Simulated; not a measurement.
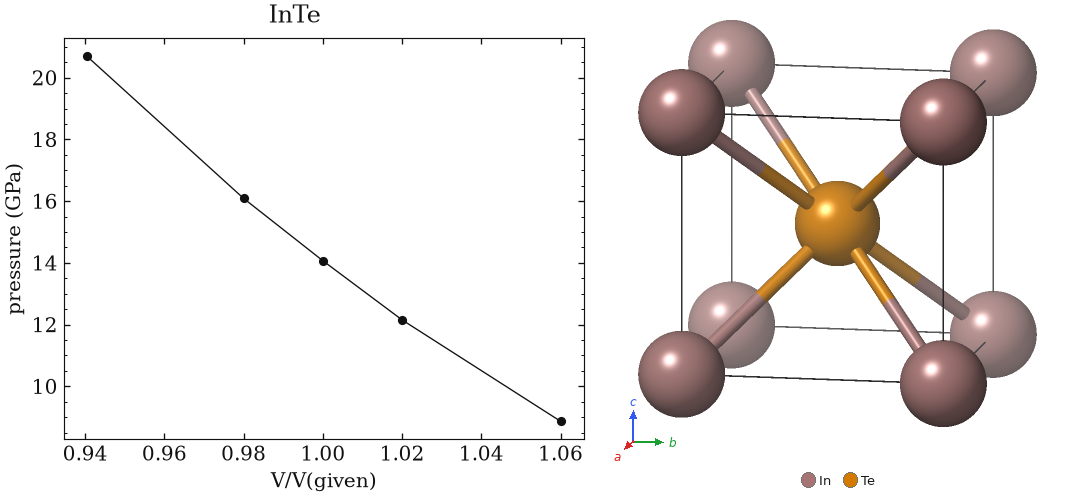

Computed with an electronic-structure code: periodic Kohn-Sham DFT of a crystal at fixed atoms, scaled to the stated factor times the given cell; pressure positive in compression. Level: PBE.

- method: frozen-core PAW
- relativity: scalar
- k mesh: 10×10×10
- occupations: Fermi–Dirac
- smearing width: 0.03 eV
- wave cutoff: 420 eV
- PAW set: soft_2

Cell as given: a = 3.610 Å, b = 3.610 Å, c = 3.610 Å, α = 90.00°, β = 90.00°, γ = 90.00°; 2 atoms.

**Figure.** Pressure against V/V(given) for InTe, space group Pm-3m (No. 221). The conventional cell is drawn beside the plot.

V(given) is 23.52 Å³/atom.

The pressure falls from 20.7 GPa at V/V(given) 0.941 to 8.9 GPa at 1.060.

Keep in mind: no spin-orbit coupling on heavy atoms; the volumes run don't bracket the minimum of the energy, so any equilibrium value is extrapolated.

Cost: 5 timed runs behind this (inputs of 2 atoms) took 3.6 to 16 s of wall time each (median 4 s), on one thread (processor not recorded). The program was a development build.
